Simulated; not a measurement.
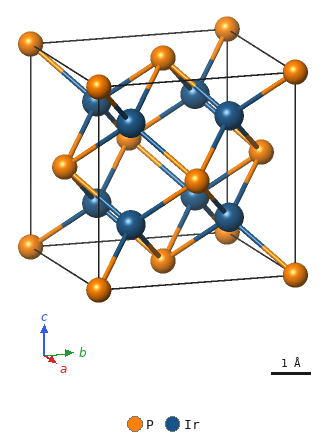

Phonons of solid PIr₂ at 0.98 times its rest volume, at the zone centre. The picture is a ball-and-stick view of the conventional cell (4 times the calculation's cell), seen slightly off an axis. Lengths and directions refer to the drawn axes.

All numbers below come from an electronic-structure code, DFT LDA, scalar-relativistic, plane waves, PAW.

The input:
```yaml
crystal:
  lattice:
    - [0.0, 2.7347501286, 2.7347501286]
    - [2.7347501286, 0.0, 2.7347501286]
    - [2.7347501286, 2.7347501286, 0.0]
  atoms:
    - { symbol: P, position: [0.0, 0.0, 0.0] }
    - { symbol: Ir, position: [0.25, 0.25, 0.25] }
    - { symbol: Ir, position: [0.75, 0.75, 0.75] }
basis:
  ecutwfc: 420
kpoints:
  mp_grid: { grid: [14, 14, 14] }
hamiltonian:
  xc: lda
scf:
  occupations: { method: fermi_dirac, width: 0.15 }
output:
  eigenvalues: true
phonons:
  method: dfpt
  eigenvectors: true
```

Launched with:
```bash
dft run input.yaml --threads 1 --pin off --max-ram 3072MiB --backend cpu --events-out ev --progress --plain --runs-dir out
```

The frequencies depend somewhat on the k-mesh and the smearing.

Question: Give the spectrum at this point.

Answer: The calculation's cell holds 3 atoms, so there are 6 optical modes, in 2 levels. The optical modes span T₂g + T₁u. No level is unstable.

```
level  symmetry  frequency (cm⁻¹)         activity
    1       T₂g               195     Raman-active
    2       T₁u               351  infrared-active
```

In this calculation the crystal has no gap, so free carriers would screen its infrared response.

The displacement patterns (one member of each degenerate set):

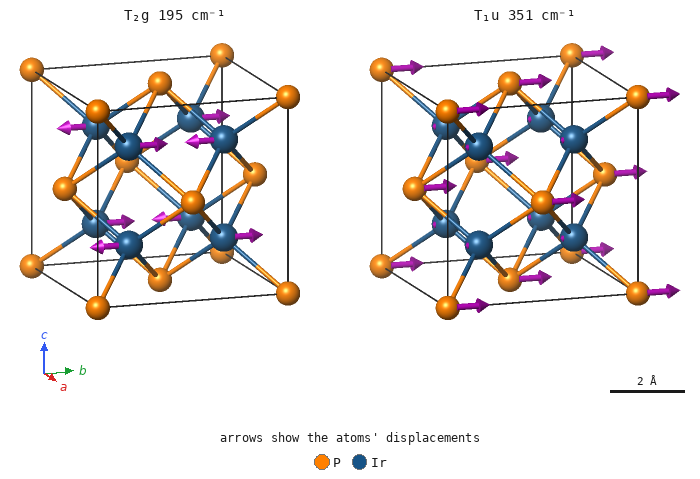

Timing: the LDA phonon run behind this took 2 min of wall time on one thread of Arm Neoverse N1, with a peak memory of 0.93 GiB. The host was shared, so the time is rough. The program was a development build.
